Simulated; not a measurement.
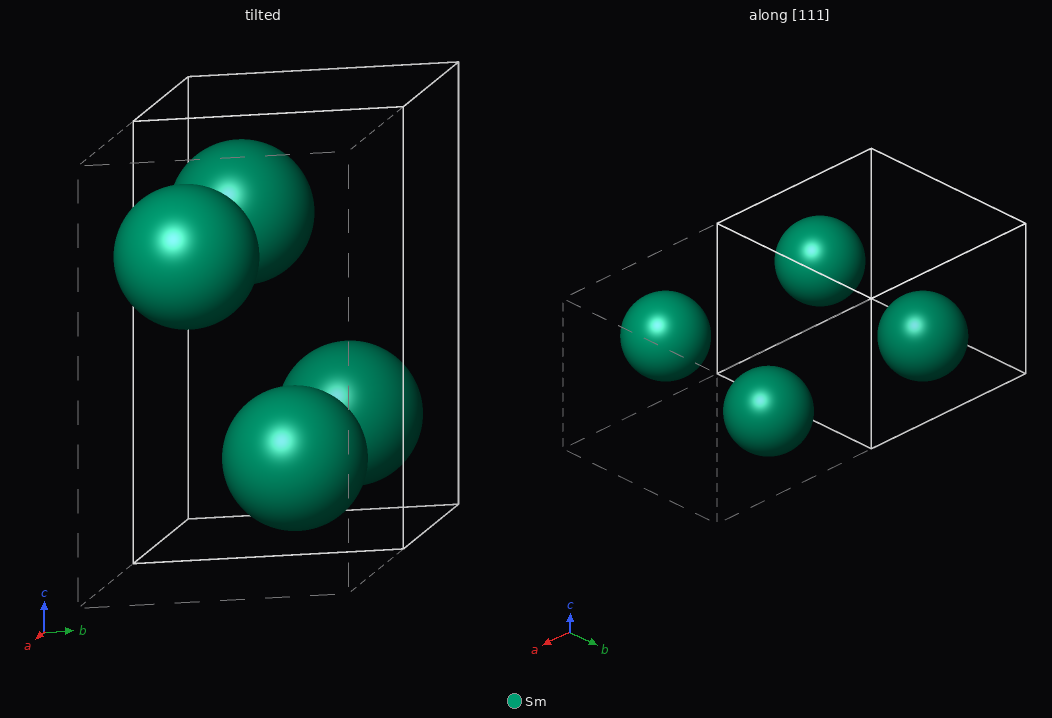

A spheres-only picture of a crystal structure, seen slightly off an axis and along [111]. A block of 2×1×1 cells is shown, with one conventional unit cell in solid outline. Cell: a = 3.699 Å, b = 3.699 Å, c = 5.799 Å, α = 90.00°, β = 90.00°, γ = 120.00°.

What is this?

- The element is samarium.
- The structure has P6_3/mmc (No. 194) symmetry and a primitive hexagonal lattice.
- Its structure type: hexagonal close-packed (Mg type).
- The cell holds two atoms.
- Sm bonds to twelve Sm in an anticuboctahedral arrangement at about 3.6 to 3.7 Å.

It goes back to a structure listed in the Materials Project. Earlier steps of the study may have refined or changed the cell and positions. It was run through an electronic-structure code as a DFT input.

Time and hardware: the run behind this (2 atoms in its input) took 3.2 min (wall time) on one thread (processor not recorded). The program was a development build.
